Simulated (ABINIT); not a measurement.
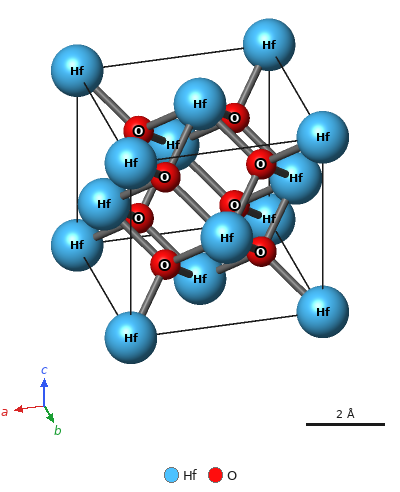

Figure 1. The structure as given in the input (ball-and-stick view of the cell 4 times as large as that of the calculation, set on its symmetry axes, seen at an oblique angle). An atom can appear more than once, as a periodic image. Near neighbours in the periodic cell (some may lie outside the picture): Hf has 8 O at 2.21 Å; O has 4 Hf at 2.21 Å.

**Single-point calculation of HfO2**

The run: single-point calculation of HfO2 (Fm-3m, 3 atoms in the cell). Method and program: Kohn-Sham DFT of a periodic cell, LDA, PseudoDojo NC SR LDA v0.4.1 standard, no spin polarisation (ABINIT 10.8.3).

The structure derives from an entry of the Crystallography Open Database.

## What the program printed
```
.Version 10.8.3 of ABINIT
 Symmetries : space group Fm -3 m (#225); Bravais cF (face-center cubic)
================================================================================
 Values of the parameters that define the memory need of the present run
     intxc =       0    ionmov =       0      iscf =       7    lmnmax =       8
     lnmax =       8     mgfft =      40  mpssoang =       4    mqgrid =    3001
     natom =       3  nloc_mem =       1    nspden =       1   nspinor =       1
    nsppol =       1      nsym =      48    n1xccc =    2501    ntypat =       2
    occopt =       3   xclevel =       1
       mpw =        2247          nfft =       64000          nkpt =          20
================================================================================
================================================================================

--------------------------------------------------------------------------------
------------- Echo of variables that govern the present computation ------------
--------------------------------------------------------------------------------
 -outvars: echo values of preprocessed input variables --------
            acell      6.8348581746E+00  6.8348581746E+00  6.8348581746E+00 Bohr
              amu      1.78490000E+02  1.59994000E+01
             ecut      3.50000000E+01 Hartree
           enunit           2
              ixc           7
         kptrlatt        7    0    0      0    7    0      0    0    7
          kptrlen      4.78440072E+01
            natom           3
            nband          16
            ngfft          40      40      40
             nkpt          20
            nstep         100
             nsym          48
           ntypat           2
           occopt           3
        prtebands           0
           prteig           0
           prtelf           1
           prtpot           1
         prtvclmb           1
           prtvha           1
            prtwf           0
            rprim      0.0000000000E+00  7.0710678120E-01  7.0710678120E-01
                       7.0710678120E-01  0.0000000000E+00  7.0710678120E-01
                       7.0710678120E-01  7.0710678120E-01  0.0000000000E+00
          spgroup         225
           tolvrs      1.00000000E-10
           tsmear      1.83747000E-03 Hartree
            typat      1  2  2
           xangst      0.0000000000E+00  0.0000000000E+00  0.0000000000E+00
                       3.8362499975E+00  3.8362499975E+00  3.8362499975E+00
                       1.2787499992E+00  1.2787499992E+00  1.2787499992E+00
            xcart      0.0000000000E+00  0.0000000000E+00  0.0000000000E+00
                       7.2494618457E+00  7.2494618457E+00  7.2494618457E+00
                       2.4164872819E+00  2.4164872819E+00  2.4164872819E+00
             xred      0.0000000000E+00  0.0000000000E+00  0.0000000000E+00
                       7.5000000000E-01  7.5000000000E-01  7.5000000000E-01
                       2.5000000000E-01  2.5000000000E-01  2.5000000000E-01
            znucl       72.00000    8.00000

================================================================================

 chkinp: Checking input parameters for consistency.

================================================================================
== DATASET  1 ==================================================================

--- !DatasetInfo
iteration_state: {dtset: 1, }
dimensions: {natom: 3, nkpt: 20, mband: 16, nsppol: 1, nspinor: 1, nspden: 1, mpw: 2247, }
cutoff_energies: {ecut:  35.0, pawecutdg:  -1.0, }
electrons: {nelect:   2.40000000E+01, charge:   0.00000000E+00, occopt:   3.00000000E+00, tsmear:   1.83747000E-03, }
meta: {optdriver: 0, ionmov: 0, optcell: 0, iscf: 7, paral_kgb: 0, }
...

 Exchange-correlation functional for the present dataset will be:
  LDA: Perdew-Wang 92 LSD fit to Ceperley-Alder data - ixc=7
  J.P.Perdew and Y.Wang, PRB 45, 13244 (1992)

 Real(R)+Recip(G) space primitive vectors, cartesian coordinates (Bohr,Bohr^-1):
 R(1)=  0.0000000  4.8329746  4.8329746  G(1)= -0.1034560  0.1034560  0.1034560
 R(2)=  4.8329746  0.0000000  4.8329746  G(2)=  0.1034560 -0.1034560  0.1034560
 R(3)=  4.8329746  4.8329746  0.0000000  G(3)=  0.1034560  0.1034560 -0.1034560
 Unit cell volume ucvol=  2.2577379E+02 bohr^3
 Angles (23,13,12)=  6.00000000E+01  6.00000000E+01  6.00000000E+01 degrees

 getcut: wavevector=  0.0000  0.0000  0.0000  ngfft=  40  40  40
         ecut(hartree)=     35.000   => boxcut(ratio)=   2.19751

--- Pseudopotential description ------------------------------------------------
- pspini: atom type   1  psp file is ./Hf.upf
12 -1012 3 -1 1618                            pspcod,pspxc,lmax,lloc,mmax
     nproj     2     2     2     2

- pspini: atom type   2  psp file is ./O.upf
12 -1012 2 -1 926                             pspcod,pspxc,lmax,lloc,mmax
     nproj     2     2     1     0

   8.27749700E+02                                ecore*ucvol(ha*bohr**3)
--------------------------------------------------------------------------------

================================================================================

--- !BeginCycle
iteration_state: {dtset: 1, }
solver: {iscf: 7, nstep: 100, nline: 4, wfoptalg: 0, }
tolerances: {tolvrs: 1.00E-10, }
...

     iter   Etot(hartree)      deltaE(h)  residm     vres2
 ETOT  1  -89.388342807350    -8.939E+01 1.057E-01 1.323E+03
 ETOT  2  -89.082314102374     3.060E-01 2.741E-02 2.404E+03
 ETOT  3  -89.691263998311    -6.089E-01 1.104E-02 4.678E+01
 ETOT  4  -89.701106255682    -9.842E-03 5.307E-03 2.954E-01
 ETOT  5  -89.701133172587    -2.692E-05 6.358E-04 2.256E-01
 ETOT  6  -89.701172373221    -3.920E-05 1.110E-03 3.247E-03
 ETOT  7  -89.701173315174    -9.420E-07 2.522E-04 2.949E-04
 ETOT  8  -89.701173363721    -4.855E-08 4.491E-04 3.344E-07
 ETOT  9  -89.701173363757    -3.593E-11 1.060E-04 1.276E-07
 ETOT 10  -89.701173363778    -2.080E-11 1.658E-04 6.462E-10
 ETOT 11  -89.701173363777     1.293E-12 6.742E-05 2.245E-12

 At SCF step   11       vres2   =  2.25E-12 < tolvrs=  1.00E-10 =>converged.

 Compute ELF
--------------------------------------------------------------------------------

 Compute kinetic energy density

 Compute gradient of the electron density
 Electron Localization Function (ELF) [min:0;max:1]
)     Maximum=    8.6870E-01  at reduced coord.    0.9250    0.9250    0.9500
)     Minimum=    8.0911E-04  at reduced coord.    0.2500    0.2500    0.2500
   Integrated=    7.6878E+01

--------------------------------------------------------------------------------
 End of ELF section

 Cartesian components of stress tensor (hartree/bohr^3)
  sigma(1 1)=  8.02589851E-04  sigma(3 2)=  0.00000000E+00
  sigma(2 2)=  8.02589851E-04  sigma(3 1)=  0.00000000E+00
  sigma(3 3)=  8.02589851E-04  sigma(2 1)=  0.00000000E+00

--- !ResultsGS
iteration_state: {dtset: 1, }
comment   : Summary of ground state results
lattice_vectors:
- [  0.0000000,   4.8329746,   4.8329746, ]
- [  4.8329746,   0.0000000,   4.8329746, ]
- [  4.8329746,   4.8329746,   0.0000000, ]
lattice_lengths: [   6.83486,    6.83486,    6.83486, ]
lattice_angles: [ 60.000,  60.000,  60.000, ] # degrees, (23, 13, 12)
lattice_volume:   2.2577379E+02
convergence: {deltae:  1.293E-12, res2:  2.245E-12, residm:  6.742E-05, diffor: null, }
etotal    :  -8.97011734E+01
entropy   :   0.00000000E+00
fermie    :   3.54395978E-01
cartesian_stress_tensor: # hartree/bohr^3
- [  8.02589851E-04,   0.00000000E+00,   0.00000000E+00, ]
- [  0.00000000E+00,   8.02589851E-04,   0.00000000E+00, ]
- [  0.00000000E+00,   0.00000000E+00,   8.02589851E-04, ]
pressure_GPa:  -2.3613E+01
xred      :
- [  0.0000E+00,   0.0000E+00,   0.0000E+00, Hf]
- [  7.5000E-01,   7.5000E-01,   7.5000E-01,  O]
- [  2.5000E-01,   2.5000E-01,   2.5000E-01,  O]
cartesian_forces: # hartree/bohr
- [ -0.00000000E+00,  -0.00000000E+00,  -0.00000000E+00, ]
- [ -0.00000000E+00,  -0.00000000E+00,  -0.00000000E+00, ]
- [ -0.00000000E+00,  -0.00000000E+00,  -0.00000000E+00, ]
force_length_stats: {min:   0.00000000E+00, max:   0.00000000E+00, mean:   0.00000000E+00, }
...

 Integrated electronic density in atomic spheres:
 ------------------------------------------------
 Atom  Sphere_radius  Integrated_density
    1        2.00000          8.28088469
    2        2.00000          6.30718949
    3        2.00000          6.30718949
================================================================================

 ----iterations are completed or convergence reached----

 Mean square residual over all n,k,spin=   10.900E-07; max=  67.424E-06
 reduced coordinates (array xred) for    3 atoms
       0.000000000000      0.000000000000      0.000000000000
       0.750000000000      0.750000000000      0.750000000000
       0.250000000000      0.250000000000      0.250000000000
 rms dE/dt=  0.0000E+00; max dE/dt=  0.0000E+00; dE/dt below (all hartree)
    1       0.000000000000      0.000000000000      0.000000000000
    2       0.000000000000      0.000000000000      0.000000000000
    3       0.000000000000      0.000000000000      0.000000000000

 cartesian coordinates (angstrom) at end:
    1      0.00000000000000     0.00000000000000     0.00000000000000
    2      3.83624999745262     3.83624999745262     3.83624999745262
    3      1.27874999915087     1.27874999915087     1.27874999915087

 cartesian forces (hartree/bohr) at end:
    1     -0.00000000000000    -0.00000000000000    -0.00000000000000
    2     -0.00000000000000    -0.00000000000000    -0.00000000000000
    3     -0.00000000000000    -0.00000000000000    -0.00000000000000
 frms,max,avg= 0.0000000E+00 0.0000000E+00   0.000E+00  0.000E+00  0.000E+00 h/b

 cartesian forces (eV/Angstrom) at end:
    1     -0.00000000000000    -0.00000000000000    -0.00000000000000
    2     -0.00000000000000    -0.00000000000000    -0.00000000000000
    3     -0.00000000000000    -0.00000000000000    -0.00000000000000
 frms,max,avg= 0.0000000E+00 0.0000000E+00   0.000E+00  0.000E+00  0.000E+00 e/A
 length scales=  6.834858174600  6.834858174600  6.834858174600 bohr
              =  3.616851183299  3.616851183299  3.616851183299 angstroms
 Fermi (or HOMO) energy (hartree) =   0.35440   Average Vxc (hartree)=  -0.46184
 Eigenvalues (hartree) for nkpt=  20  k points:
 kpt#   1, nband= 16, wtk=  0.00292, kpt=  0.0000  0.0000  0.0000 (reduced coord)
  -1.97766   -0.81930   -0.81930   -0.81930   -0.40087   -0.28856    0.07797    0.07797
   0.07797    0.24818    0.24818    0.24818    0.40595    0.40595    0.47199    0.64030
      occupation numbers for kpt#   1
   2.00000    2.00000    2.00000    2.00000    2.00000    2.00000    2.00000    2.00000
   2.00000    2.00000    2.00000    2.00000    0.00000    0.00000    0.00000    0.00000
 prteigrs : prtvol=0 or 1, do not print more k-points.

 Fermi (or HOMO) energy (eV) =   9.64361   Average Vxc (eV)= -12.56718
 Eigenvalues (   eV  ) for nkpt=  20  k points:
 kpt#   1, nband= 16, wtk=  0.00292, kpt=  0.0000  0.0000  0.0000 (reduced coord)
 -53.81500  -22.29420  -22.29420  -22.29420  -10.90819   -7.85208    2.12159    2.12159
   2.12159    6.75333    6.75333    6.75333   11.04659   11.04659   12.84364   17.42336
 prteigrs : prtvol=0 or 1, do not print more k-points.

--- !EnergyTerms
iteration_state     : {dtset: 1, }
comment             : Components of total free energy in Hartree
kinetic             :  3.65152719709468E+01
hartree             :  1.39381354556855E+01
xc                  : -2.24196623593763E+01
Ewald energy        : -6.72333631145653E+01
psp_core            :  3.66627897314008E+00
local_psp           : -5.13356876710454E+01
non_local_psp       : -2.83214661856193E+00
internal            : -8.97011733637766E+01
'-kT*entropy'       : -5.95891048833940E-16
total_energy        : -8.97011733637766E+01
total_energy_eV     : -2.44089327511943E+03
band_energy         : -8.28409540584172E+00
...

 Cartesian components of stress tensor (hartree/bohr^3)
  sigma(1 1)=  8.02589851E-04  sigma(3 2)=  0.00000000E+00
  sigma(2 2)=  8.02589851E-04  sigma(3 1)=  0.00000000E+00
  sigma(3 3)=  8.02589851E-04  sigma(2 1)=  0.00000000E+00

-Cartesian components of stress tensor (GPa)         [Pressure= -2.3613E+01 GPa]
- sigma(1 1)=  2.36130087E+01  sigma(3 2)=  0.00000000E+00
- sigma(2 2)=  2.36130087E+01  sigma(3 1)=  0.00000000E+00
- sigma(3 3)=  2.36130087E+01  sigma(2 1)=  0.00000000E+00

== END DATASET(S) ==============================================================
================================================================================

 -outvars: echo values of variables after computation  --------
            acell      6.8348581746E+00  6.8348581746E+00  6.8348581746E+00 Bohr
           etotal     -8.9701173364E+01
            fcart     -0.0000000000E+00 -0.0000000000E+00 -0.0000000000E+00
                      -0.0000000000E+00 -0.0000000000E+00 -0.0000000000E+00
                      -0.0000000000E+00 -0.0000000000E+00 -0.0000000000E+00
            rprim      0.0000000000E+00  7.0710678120E-01  7.0710678120E-01
                       7.0710678120E-01  0.0000000000E+00  7.0710678120E-01
                       7.0710678120E-01  7.0710678120E-01  0.0000000000E+00
           strten      8.0258985125E-04  8.0258985125E-04  8.0258985125E-04
                       0.0000000000E+00  0.0000000000E+00  0.0000000000E+00
           xangst      0.0000000000E+00  0.0000000000E+00  0.0000000000E+00
                       3.8362499975E+00  3.8362499975E+00  3.8362499975E+00
                       1.2787499992E+00  1.2787499992E+00  1.2787499992E+00
             xred      0.0000000000E+00  0.0000000000E+00  0.0000000000E+00
                       7.5000000000E-01  7.5000000000E-01  7.5000000000E-01
                       2.5000000000E-01  2.5000000000E-01  2.5000000000E-01
 Calculation completed.
```

This output came from the following input.

## The input
```
# Pseudopotentials
pp_dirpath "./"
pseudos "Hf.upf, O.upf"

# Structure
acell 6.8348581746 6.8348581746 6.8348581746
rprim
     0.0000000000     0.7071067812     0.7071067812
     0.7071067812     0.0000000000     0.7071067812
     0.7071067812     0.7071067812     0.0000000000
ntypat 2
znucl 72 8
natom 3
typat 1 2 2
xred
     0.0000000000     0.0000000000     0.0000000000
     0.7500000000     0.7500000000     0.7500000000
     0.2500000000     0.2500000000     0.2500000000

# Plane-wave basis
ecut 35.0

# k points
kptopt 1
ngkpt 7 7 7
nshiftk 1
shiftk 0.0 0.0 0.0

# Exchange and correlation
ixc 7

# Bands and occupations
nband 16
occopt 3
tsmear 0.00183747

# SCF cycle
nstep 100
tolvrs 1.0e-10

# Output
iomode 3
prtwf 0
prteig 0
prtebands 0
enunit 2
prtden 1
prtvha 1
prtvclmb 1
prtpot 1
prtelf 1
```

Launched with:
```bash
mpirun --bind-to none -np 4 abinit run.abi > log 2>&1
```

## Results in brief

```csv
quantity,value
outcome,converged
space group (tolerance 0.01 Å),Fm-3m (225)
electrons treated,24
free energy,−2440.8933 eV
Fermi energy,9.644 eV
gap on the k-point mesh,3.74 eV
pressure,−23.61 GPa
largest force (length of the vector),under 0.001 eV/Å
hardware,"4 threads of Arm Neoverse V2, 112 GiB of memory available, shared host"
wall time,8.2 s (CPU time 32 s)
peak memory,0.24 GiB
```

## Remarks

Points of doubt noted for this run: cutoff too low for stress. Spin–orbit coupling is left out, which matters for Hf. The cell is under a tension of 24 GPa at this level, so it is not at its volume of zero pressure.
